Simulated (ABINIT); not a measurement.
# Optical-spectrum calculation of SnSeS (part 1 of 2)

System: SnSeS (3 atoms in the cell).
Method: Kohn-Sham DFT of a periodic cell, PBEsol, PseudoDojo NC SR PBEsol v0.4.1 standard, no spin polarisation (ABINIT 10.8.3).

The structure derives from a Materials Project entry.

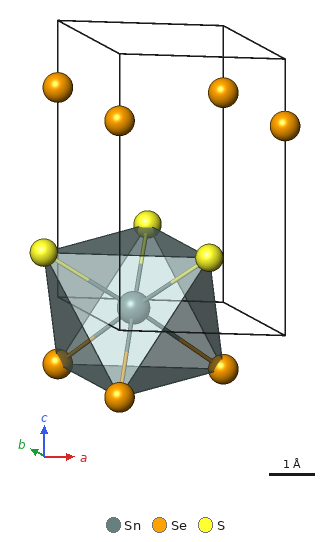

The structure as given in the input (polyhedral view of the cell of the calculation, seen slightly off an axis; polyhedra are completed across the faces of the cell).

### Key numbers

```tsv
quantity	value
outcome	converged
space group (tolerance 0.01 Å)	P3m1 (156)
electrons treated	36
free energy	−5736.0468 eV
Fermi energy of the self-consistent step	2.991 eV
pressure	−0.50 GPa
largest force (length of the vector)	0.081 eV/Å
hardware	1 thread of Intel Xeon @ 2.50GHz (Skylake/Cascade Lake), 189 GiB of memory available, shared host
```

### The input
```
# Datasets
ndtset 3

# Pseudopotentials
pp_dirpath "./"
pseudos "Sn.upf, Se.upf, S.upf"

# Structure
acell 3*1.0
rprim
     7.1057532950     0.0000000000     0.0000000000
    -3.5528766475     6.1537628664     0.0000000000
     0.0000000000     0.0000000000    12.0262643192
ntypat 3
znucl 50 34 16
natom 3
typat 1 2 3
xred
            1/3            2/3   0.0076460600
            0.0            0.0   0.7577104000
            2/3            1/3   0.2346445400

# Plane-wave basis
ecut 43.0

# k points
ngkpt 8 8 4
nshiftk 1
shiftk 0.0 0.0 0.5
istwfk *1

# Exchange and correlation
ixc -116133

# Bands and occupations
occopt 1

# SCF cycle
nstep 80
diemac 6.0

# Output
iomode 3
prteig 0
prtebands 0

# Dataset 1: ground state
nband1 18
tolvrs1 1.0e-12
prtden1 1
prtwf1 0
kptopt1 1

# Dataset 2: empty bands at fixed density
iscf2 -2
getden2 1
nband2 34
nbdbuf2 4
tolwfr2 1.0e-12
nstep2 120
prtden2 0
kptopt2 1

# Dataset 3: wave functions and velocity matrix elements in the full zone
optdriver3 8
wfk_task3 "wfk_optics_fullbz"
getwfk3 2
nband3 30
kptopt3 1
prtevk3 1
inclvkb3 2
```

### File optic.abi
```
&FILES
 ddkfile_1 = 'runo_DS3_1_EVK.nc',
 ddkfile_2 = 'runo_DS3_2_EVK.nc',
 ddkfile_3 = 'runo_DS3_3_EVK.nc',
 wfkfile = 'runo_DS3_WFK.nc'
/
&PARAMETERS
 broadening = 0.007350,
 domega = 0.002,
 maxomega = 0.8,
 scissor = 0.000000,
 tolerance = 0.002
/
&COMPUTATIONS
 num_lin_comp = 2,
 lin_comp = 11,33,
 num_nonlin_comp = 2,
 nonlin_comp = 333,311
/
```

Command:
```bash
abinit run.abi > log 2>&1
optic optic.abi > optic.log 2>&1
```

### Output
```
.Version 10.8.3 of ABINIT
 DATASET    1 : space group P3 m 1 (#156); Bravais hP (primitive hexag.)
================================================================================
 Values of the parameters that define the memory need for DATASET  1.
     intxc =       0    ionmov =       0      iscf =       7    lmnmax =       6
     lnmax =       6     mgfft =      72  mpssoang =       3    mqgrid =    3551
     natom =       3  nloc_mem =       1    nspden =       1   nspinor =       1
    nsppol =       1      nsym =       6    n1xccc =    2501    ntypat =       3
    occopt =       1   xclevel =       2
       mpw =        7117          nfft =      145800          nkpt =          30
================================================================================
================================================================================

 DATASET    2 : space group P3 m 1 (#156); Bravais hP (primitive hexag.)
================================================================================
 Values of the parameters that define the memory need for DATASET  2.
     intxc =       0    ionmov =       0      iscf =      -2    lmnmax =       6
     lnmax =       6     mgfft =      72  mpssoang =       3    mqgrid =    3551
     natom =       3  nloc_mem =       1    nspden =       1   nspinor =       1
    nsppol =       1      nsym =       6    n1xccc =    2501    ntypat =       3
    occopt =       1   xclevel =       2
       mpw =        7117          nfft =      145800          nkpt =          30
================================================================================
================================================================================

 DATASET    3 : space group P3 m 1 (#156); Bravais hP (primitive hexag.)
================================================================================
 Values of the parameters that define the memory need for DATASET  3.
     intxc =       0    ionmov =       0      iscf =       7    lmnmax =       6
     lnmax =       6     mgfft =      72  mpssoang =       3    mqgrid =    3551
     natom =       3  nloc_mem =       1    nspden =       1   nspinor =       1
    nsppol =       1      nsym =       6    n1xccc =    2501    ntypat =       3
    occopt =       1   xclevel =       2
       mpw =        7117          nfft =      145800          nkpt =          30
================================================================================
================================================================================

--------------------------------------------------------------------------------
------------- Echo of variables that govern the present computation ------------
--------------------------------------------------------------------------------
 -outvars: echo values of preprocessed input variables --------
            acell      1.0000000000E+00  1.0000000000E+00  1.0000000000E+00 Bohr
              amu      1.18710000E+02  7.89600000E+01  3.20660000E+01
           diemac      6.00000000E+00
             ecut      4.30000000E+01 Hartree
           getden1          0
           getden2          1
           getden3          0
           getwfk1          0
           getwfk2          0
           getwfk3          2
             iscf1          7
             iscf2         -2
             iscf3          7
              ixc     -116133
           jdtset        1    2    3
         kptrlatt        8    0    0      0    8    0      0    0    4
          kptrlen      4.81050573E+01
            natom           3
            nband1         18
            nband2         34
            nband3         30
           nbdbuf1          0
           nbdbuf2          4
           nbdbuf3          0
           ndtset           3
            ngfft          45      45      72
             nkpt          30
            nstep1         80
            nstep2        120
            nstep3         80
             nsym           6
           ntypat           3
        optdriver1          0
        optdriver2          0
        optdriver3          8
           prtden1          1
           prtden2          0
           prtden3          1
        prtebands           0
           prteig           0
           prtevk1          0
           prtevk2          0
           prtevk3          1
            prtwf1          0
            prtwf2          1
            prtwf3          1
            rprim      7.1057532950E+00  0.0000000000E+00  0.0000000000E+00
                      -3.5528766475E+00  6.1537628664E+00  0.0000000000E+00
                       0.0000000000E+00  0.0000000000E+00  1.2026264319E+01
           shiftk      0.00000000E+00  0.00000000E+00  5.00000000E-01
          spgroup         156
           tolvrs1     1.00000000E-12
           tolvrs2     0.00000000E+00
           tolvrs3     0.00000000E+00
           tolwfr1     0.00000000E+00
           tolwfr2     1.00000000E-12
           tolwfr3     0.00000000E+00
            typat      1  2  3
         wfk_task1          0
         wfk_task2          0
         wfk_task3          7
           xangst     -4.3781180245E-17  2.1709540453E+00  4.8659717035E-02
                       0.0000000000E+00  0.0000000000E+00  4.8220879327E+00
                       1.8801013537E+00  1.0854770227E+00  1.4932837200E+00
            xcart     -8.2734440132E-17  4.1025085776E+00  9.1953538560E-02
                       0.0000000000E+00  0.0000000000E+00  9.1124255478E+00
                       3.5528766475E+00  2.0512542888E+00  2.8218972591E+00
             xred      3.3333333333E-01  6.6666666667E-01  7.6460600000E-03
                       0.0000000000E+00  0.0000000000E+00  7.5771040000E-01
                       6.6666666667E-01  3.3333333333E-01  2.3464454000E-01
            znucl       50.00000   34.00000   16.00000

================================================================================

 chkinp: Checking input parameters for consistency, jdtset=   1.

 chkinp: Checking input parameters for consistency, jdtset=   2.

 chkinp: Checking input parameters for consistency, jdtset=   3.

================================================================================
== DATASET  1 ==================================================================

--- !DatasetInfo
iteration_state: {dtset: 1, }
dimensions: {natom: 3, nkpt: 30, mband: 18, nsppol: 1, nspinor: 1, nspden: 1, mpw: 7117, }
cutoff_energies: {ecut:  43.0, pawecutdg:  -1.0, }
electrons: {nelect:   3.60000000E+01, charge:   0.00000000E+00, occopt:   1.00000000E+00, tsmear:   1.00000000E-02, }
meta: {optdriver: 0, ionmov: 0, optcell: 0, iscf: 7, paral_kgb: 0, }
...

 Real(R)+Recip(G) space primitive vectors, cartesian coordinates (Bohr,Bohr^-1):
 R(1)=  7.1057533  0.0000000  0.0000000  G(1)=  0.1407310  0.0812511  0.0000000
 R(2)= -3.5528766  6.1537629  0.0000000  G(2)=  0.0000000  0.1625022  0.0000000
 R(3)=  0.0000000  0.0000000 12.0262643  G(3)=  0.0000000  0.0000000  0.0831513
 Unit cell volume ucvol=  5.2587391E+02 bohr^3
 Angles (23,13,12)=  9.00000000E+01  9.00000000E+01  1.20000000E+02 degrees

 getcut: wavevector=  0.0000  0.0000  0.0000  ngfft=  45  45  72
         ecut(hartree)=     43.000   => boxcut(ratio)=   2.02816

--- Pseudopotential description ------------------------------------------------
- pspini: atom type   1  psp file is ./Sn.upf
  50.00000  14.00000  180301                  znucl, zion, pspdat
12 -116133 2 -1 1628                          pspcod,pspxc,lmax,lloc,mmax
     nproj     2     2     2

- pspini: atom type   2  psp file is ./Se.upf
  34.00000  16.00000  180301                  znucl, zion, pspdat
12 -116133 2 -1 1198                          pspcod,pspxc,lmax,lloc,mmax
     nproj     2     2     2

- pspini: atom type   3  psp file is ./S.upf
  16.00000   6.00000  180301                  znucl, zion, pspdat
12 -116133 2 -1 1146                          pspcod,pspxc,lmax,lloc,mmax
     nproj     2     2     2

   2.53234380E+03                                ecore*ucvol(ha*bohr**3)
--------------------------------------------------------------------------------

================================================================================

--- !BeginCycle
iteration_state: {dtset: 1, }
solver: {iscf: 7, nstep: 80, nline: 4, wfoptalg: 0, }
tolerances: {tolvrs: 1.00E-12, }
...

     iter   Etot(hartree)      deltaE(h)  residm     vres2
 ETOT  1  -206.49161961645    -2.065E+02 1.117E+00 8.902E+02
 ETOT  2  -210.64556398260    -4.154E+00 4.420E-02 1.617E+03
 ETOT  3  -210.77727924628    -1.317E-01 1.060E-02 1.287E+02
 ETOT  4  -210.78719971011    -9.920E-03 1.062E-02 8.513E+01
 ETOT  5  -210.79504252087    -7.843E-03 2.695E-03 4.771E+00
 ETOT  6  -210.79578716155    -7.446E-04 9.029E-04 8.917E-02
 ETOT  7  -210.79582551818    -3.836E-05 7.180E-05 2.498E-02
 ETOT  8  -210.79583102700    -5.509E-06 2.901E-05 7.930E-03
 ETOT  9  -210.79583233726    -1.310E-06 2.050E-06 5.600E-04
 ETOT 10  -210.79583254658    -2.093E-07 8.960E-07 5.313E-06
 ETOT 11  -210.79583257084    -2.425E-08 6.130E-08 8.963E-07
 ETOT 12  -210.79583257492    -4.089E-09 2.756E-08 2.433E-08
 ETOT 13  -210.79583257562    -6.931E-10 1.838E-09 6.631E-09
 ETOT 14  -210.79583257573    -1.148E-10 8.367E-10 2.872E-10
 ETOT 15  -210.79583257575    -1.842E-11 5.571E-11 6.075E-11
 ETOT 16  -210.79583257576    -5.798E-12 2.546E-11 5.560E-11
 ETOT 17  -210.79583257576    -3.610E-12 1.695E-12 1.783E-12
 ETOT 18  -210.79583257576     8.811E-13 7.773E-13 4.137E-13

 At SCF step   18       vres2   =  4.14E-13 < tolvrs=  1.00E-12 =>converged.

 Cartesian components of stress tensor (hartree/bohr^3)
  sigma(1 1)=  2.61519964E-05  sigma(3 2)=  0.00000000E+00
  sigma(2 2)=  2.61519967E-05  sigma(3 1)=  0.00000000E+00
  sigma(3 3)= -1.28584932E-06  sigma(2 1)=  0.00000000E+00
```
